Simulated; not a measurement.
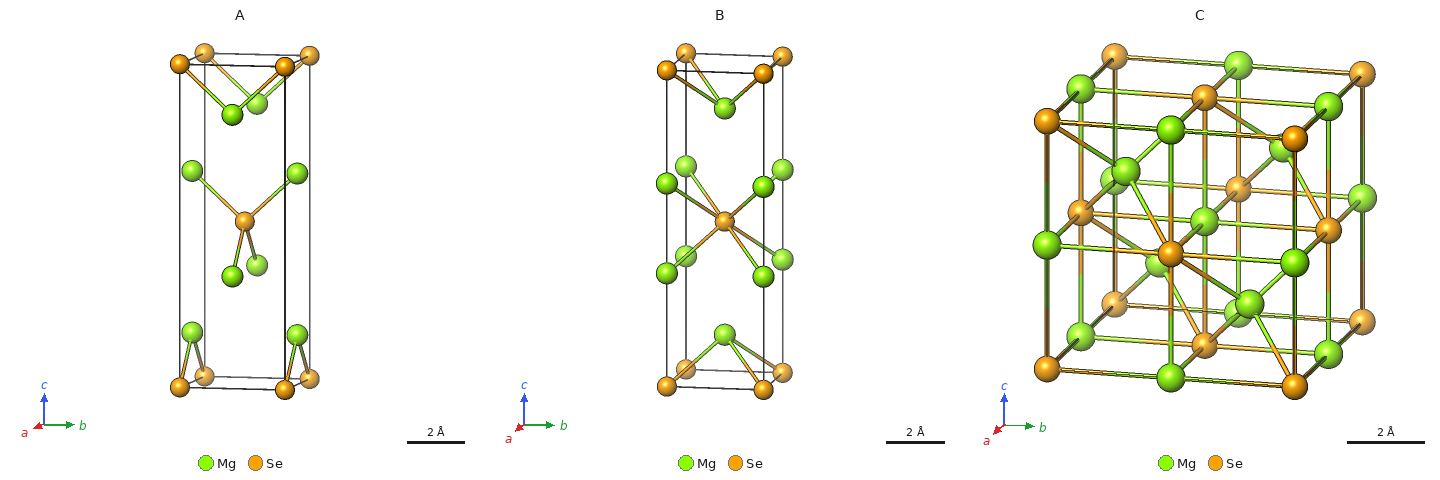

Three structures of Mg$_{2}$Se, each relaxed to rest (conventional cells in solid outline, small ones repeated, each panel with its own scale). Method: DFT PBE, scalar-relativistic, plane waves, PAW, without spin polarisation.

What are the structures shown?

A: 6 atoms a cell on a primitive tetragonal lattice, P4_2/nmc; B: 6 atoms a cell on a body-centred tetragonal lattice, I4/mmm; C: 12 atoms a cell on a face-centred cubic lattice, F-43m.

Rank them by energy, lowest first.

A, then B (+17 meV/atom) and C (+277 meV/atom), energies at zero smearing.

Collect the results in a table.

| panel | structure | E − E(lowest) (meV/atom) | volume (Å³/atom) | gap (eV) |
| --- | --- | --- | --- | --- |
| A | P4_2/nmc | 0 | 27.5 | metal |
| B | I4/mmm | 17 | 22.1 | metal |
| C | F-43m | 277 | 25.6 | 0.39 |

Some of these may be structure types tried for this composition rather than known phases, and the most stable form need not be among them. Gaps are taken on the k-mesh, the band path or extra points of each run.

Cost: 3 timed runs behind this (PBE cell relaxation; inputs of 3 to 6 atoms) needed 3.9 s to 2.9 min of wall time each, on one thread of Arm Neoverse V1 (where recorded). Some hosts were shared with other jobs. The program was a development build.
